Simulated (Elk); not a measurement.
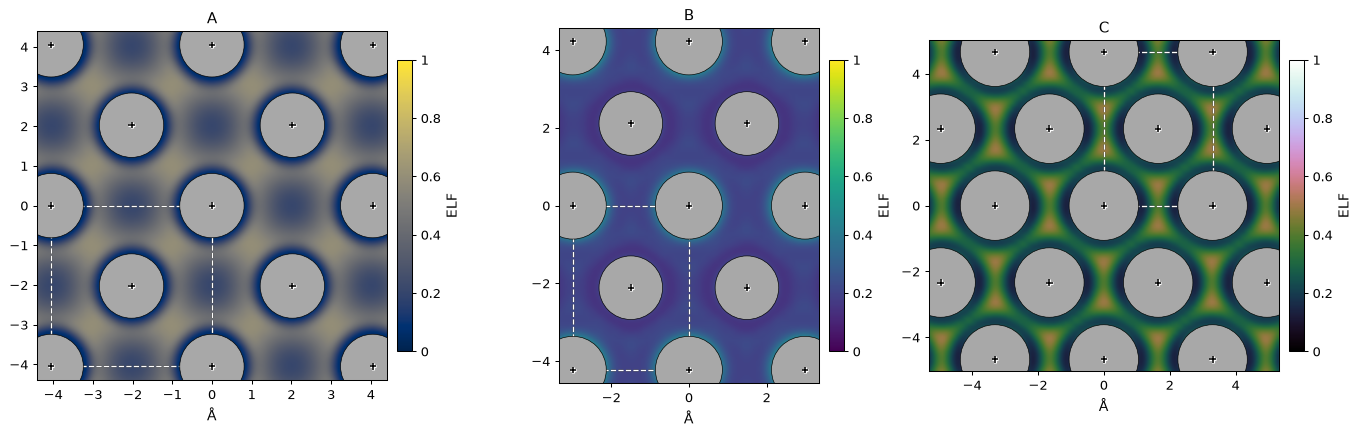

The ELF of 3 systems, each on a plane through atoms (crosses mark nuclei in the plane; grey discs cover the cores).

All numbers below come from Elk, Kohn-Sham DFT of a periodic cell, PBEsol, APW+lo converged.

System 1: Ta, the (11̄0) plane of the conventional cell. Space group Im-3m.

```
Ta
1.0
     3.30256    0.00000    0.00000
     0.00000    3.30256    0.00000
     0.00000    0.00000    3.30256
Ta
2
Direct
  0.00000 0.00000 0.00000
  0.50000 0.50000 0.50000
```

System 2: CuPd, the (011) plane of the conventional cell. Space group Pm-3m.

```cif
data_structure
_symmetry_space_group_name_H-M 'P 1'
_symmetry_Int_Tables_number 1
_cell_length_a 2.9880
_cell_length_b 2.9880
_cell_length_c 2.9880
_cell_angle_alpha 90.000
_cell_angle_beta 90.000
_cell_angle_gamma 90.000
_cell_volume 26.68
loop_
_atom_site_label
_atom_site_type_symbol
_atom_site_fract_x
_atom_site_fract_y
_atom_site_fract_z
_atom_site_occupancy
Pd1 Pd 0.50000 0.50000 0.50000 1
Cu1 Cu 0.00000 0.00000 0.00000 1
```

System 3: Al, the (100) plane of the conventional cell. Space group Fm-3m.

```yaml
crystal:
  lattice:
    - [4.04961, 0.00000, 0.00000]
    - [0.00000, 4.04961, 0.00000]
    - [0.00000, 0.00000, 4.04961]
  atoms:
    - { symbol: Al, position: [0.00000, 0.00000, 0.00000] }
    - { symbol: Al, position: [0.50000, 0.50000, 0.00000] }
    - { symbol: Al, position: [0.50000, 0.00000, 0.50000] }
    - { symbol: Al, position: [0.00000, 0.50000, 0.50000] }
```

Question: Match each panel to its system.

Answer: Panel A is system 3, Al: the plane holds Al. Al–Al (2.86 Å): the ELF reaches about 0.60 near the midpoint. Panel B is system 2, CuPd: the plane holds Pd and Cu. Cu–Pd (2.59 Å): the ELF is about 0.20 at the midpoint: no localised pair shows between them. Panel C is system 1, Ta: the plane holds Ta. Ta–Ta (2.86 Å): the ELF is about 0.30 at the midpoint; no shared electron pair shows on this line.

Timing: 3 timed runs behind this (PBEsol single point) took 12 to 33 s of wall time each, on 2 threads of Arm Neoverse V2. Launch command: `OMP_NUM_THREADS=2 elk`. The hosts were shared, so the times are rough.
